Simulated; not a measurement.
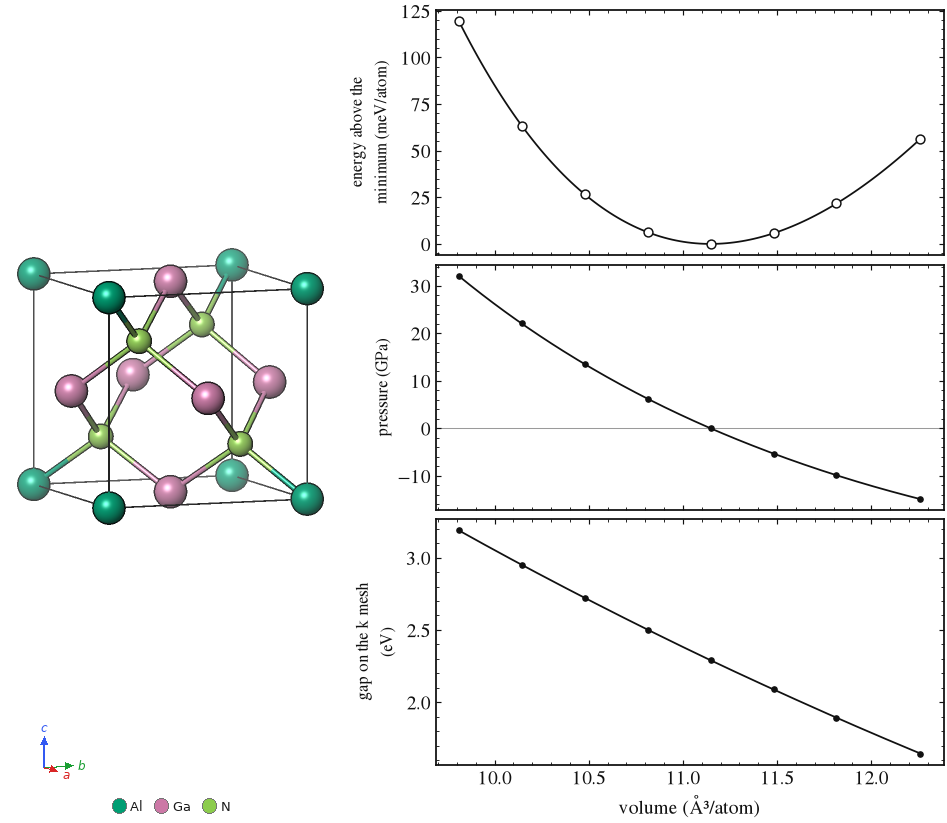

The picture above shows the energy above the minimum, pressure and gap on the k mesh against volume for AlGa₃N₄, space group P-43m (No. 215). The conventional cell is drawn beside the plot.

Cell as given: a = 4.468 Å, b = 4.468 Å, c = 4.468 Å, α = 90.00°, β = 90.00°, γ = 90.00°; 8 atoms.

Calculation: third-order Birch-Murnaghan fit to density functional energies at scaled volumes of the given relaxed cell, shape and atoms relaxed at each volume; energies count from the fitted minimum; plane waves with PAW datasets, Γ-centred k mesh. Level: PBEsol, no spin polarisation.

- wave cutoff: 420 eV
- k mesh: 6×6×6
- occupations: Gaussian
- smearing width: 0.02 eV

Question: How stiff is the solid, and where is its volume at rest?

Answer: A third-order Birch–Murnaghan fit gives V0 = 11.15 Å³/atom, B0 = 191 GPa and B′ = 4.2.

Question: Read off the course of the pressure.

Answer: It falls from 32.04 GPa at volume 9.809 Å³/atom to −14.89 GPa at 12.261 Å³/atom, and changes sign near 11.15 Å³/atom.

Question: How does the gap on the k mesh respond?

Answer: It stays open and runs from 3.189 eV at volume 9.809 Å³/atom to 1.645 eV at 12.261 Å³/atom.

Wall-clock times with 8 atoms in the input, where recorded: PBEsol relaxation (7 runs), 2.5 to 3.6 s each on 2 threads of Intel Xeon 6975P-C (Granite Rapids); PBEsol cell relaxation, 13 s on 2 threads of Arm Neoverse V2. This isn't a like-for-like benchmark. The hosts were shared with other jobs. The program was a development build.
